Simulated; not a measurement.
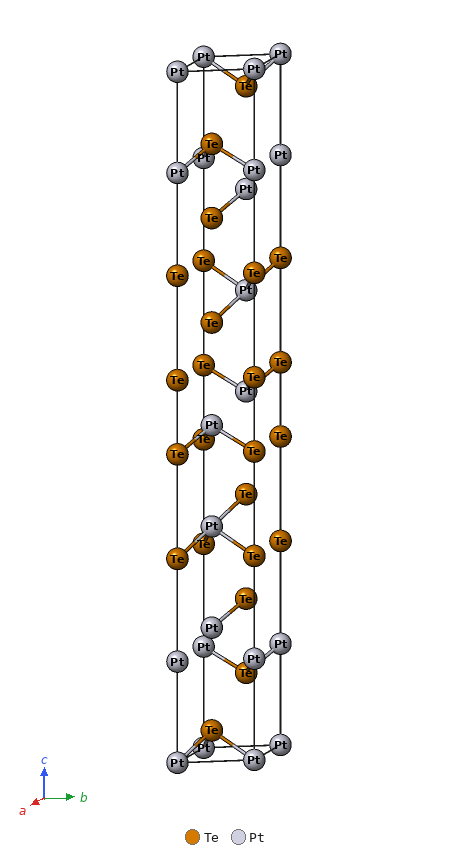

Ball-and-stick representation of a periodic structure, projected slightly off an axis. Lines trace the edges of the conventional unit cell.

Te4Pt3, space group R-3m (No. 166), a = 3.998 Å, b = 3.998 Å, c = 36.122 Å, α = 90.00°, β = 90.00°, γ = 120.00°. The structure comes from a structure as deposited in the Crystallography Open Database. Earlier steps of the study may have refined or changed the cell and positions. An electronic-structure calculation with the program was run on it.

This one geometry was computed with an electronic-structure code (DFT, plane waves, PAW) at three levels of theory: PBE, r2SCAN and PBE with spin-orbit coupling.

Question: Which level gives the highest pressure at this volume, and what does that say about its equilibrium volume?

Answer: Highest: PBE (3.6 GPa) and PBE with spin-orbit coupling (3.6 GPa), which points to the largest equilibrium volume. Lowest, with the smallest volume: r2SCAN (1.5 GPa). Levels within 0.5 GPa of each other can't be told apart.

Question: How does the band gap change with the level of theory?

Answer: All levels give a metal.

Question: Collect the results in a table.

Answer:
| level | cutoff (eV) | k-mesh of the run's cell | gap (eV) | pressure (GPa) |
| --- | --- | --- | --- | --- |
| PBE | 420 | 8×8×8 | metal | 3.6 |
| r2SCAN | 500 | 8×8×8 | metal | 1.5 |
| PBE with spin-orbit coupling | 420 | 8×8×8 | metal | 3.6 |

Gaps are taken on the k-mesh, the band path or extra points of each run.

Timing: 3 timed runs behind this (inputs of 7 atoms) took 17 to 36 s of wall time each, on 2 threads of AMD EPYC 7R13 (Zen 3), plus one NVIDIA H100 GPU for one of the runs. Of these: PBE band structure, 27 s on 2 threads; r2SCAN single point, 36 s on 2 threads. This isn't a like-for-like benchmark. The hosts were shared, so the times are rough. The program was a development build.
